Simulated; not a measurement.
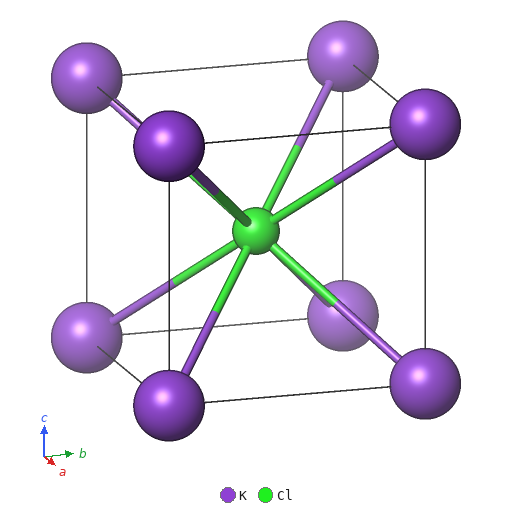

System: KCl, space group Pm-3m (No. 221). The picture shows the conventional cell.

The given structure:
```yaml
crystal:
  lattice:
    - [3.63400, 0.00000, 0.00000]
    - [0.00000, 3.63400, 0.00000]
    - [0.00000, 0.00000, 3.63400]
  atoms:
    - { symbol: K, position: [0.00000, 0.00000, 0.00000] }
    - { symbol: Cl, position: [0.50000, 0.50000, 0.50000] }
```

How it was computed, with an electronic-structure code: periodic Kohn-Sham DFT of a crystal at fixed atoms, scaled to the stated factor times the given cell; pressure positive in compression. Level: PBEsol.

method frozen-core PAW; relativity scalar; k mesh 7×7×7; occupations Fermi–Dirac; smearing width 0.01 eV; wave cutoff 420 eV; PAW set soft_2.

V(given) is 24.00 Å³/atom.

Predict the pressure against V/V(given). The V/V(given) takes the values 0.94, 0.96, 0.98, 0.99, 1.01, 1.02, 1.04, 1.06.

The pressure falls from 4.611 GPa at V/V(given) 0.94 to 0.616 GPa at 1.06.

```
V/V(given)  pressure (GPa)
      0.94           4.611
      0.96           3.748
      0.98           2.977
      0.99           2.622
      1.01           1.968
      1.02           1.667
      1.04           1.113
      1.06           0.616
```

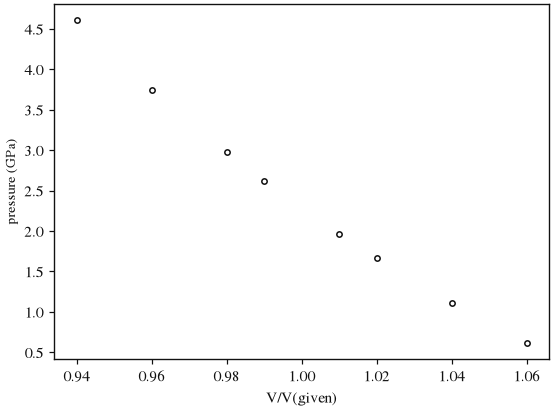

Limits of the calculation: PAW files made with PBE; the volumes run don't bracket the minimum of the energy, so any equilibrium value is extrapolated.

Cost: 8 timed runs behind this (inputs of 2 atoms) needed 1.8 to 2.2 s of wall time each (median 2 s), on one thread of Arm Neoverse V1. Launch command: `dft run input.yaml --threads 1 --pin off --max-ram 3072MiB --backend cpu --events-out ev --progress --plain --runs-dir out`. The hosts were shared, so the times are rough. The program was a development build.
